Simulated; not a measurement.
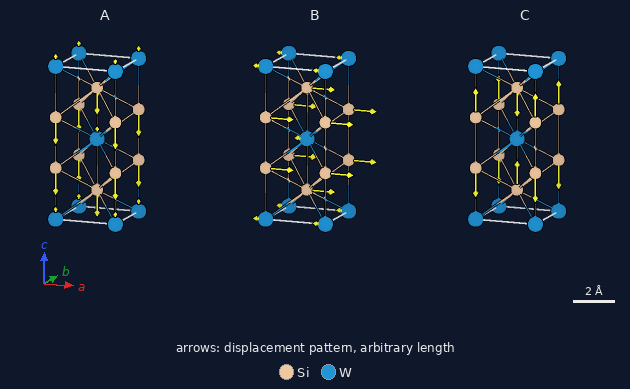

Three optical modes of crystalline Si2W relaxed at 3 GPa at the zone centre, in no order (one member of each degenerate set). The yellow arrows are the displacements of the atoms (eigenvector over the root of the mass), of arbitrary overall length and sign. Style: ball-and-stick. Shown: the conventional cell (2 times the calculation's cell), slightly off an axis. Lengths and directions refer to the drawn axes.

The calculation used an electronic-structure code, DFT LDA, scalar-relativistic, plane waves, PAW. (plane-wave cutoff 420 eV; k-point mesh 18 × 18 × 18; occupations fermi dirac; smearing width 0.15 eV; target pressure 3 GPa; no spin polarisation)

The frequencies depend somewhat on the k-mesh and the smearing.

Question: Rank the modes by frequency, softest first.

Answer: B (271 cm⁻¹), A (314 cm⁻¹), C (455 cm⁻¹). B, E_u: The Si sublattice moves against the W sublattice, along a; the kinetic energy is shared as Si 77 %, W 23 %. A, A₂u: The Si sublattice moves against the W sublattice, along c; it stretches short Si–W bonds (2.59 Å); the kinetic energy is shared as Si 77 %, W 23 %. C, A₁g: The W atoms stay at rest; all motion is along c; atoms of one kind move against one another, with no net shift of their sublattice; it stretches short Si–Si bonds (2.57 Å). The crystal is metallic in this run.

Timing: the LDA phonon run behind this needed 4.5 min (wall time) on one thread of Intel Xeon Platinum 8259CL (Skylake/Cascade Lake), with a peak memory of 1.8 GiB. The command was `dft run input.yaml --threads 1 --pin off --max-ram 3072MiB --backend cpu --events-out ev --progress --plain --runs-dir out`. The host was shared, so the time is rough. The program was a development build.
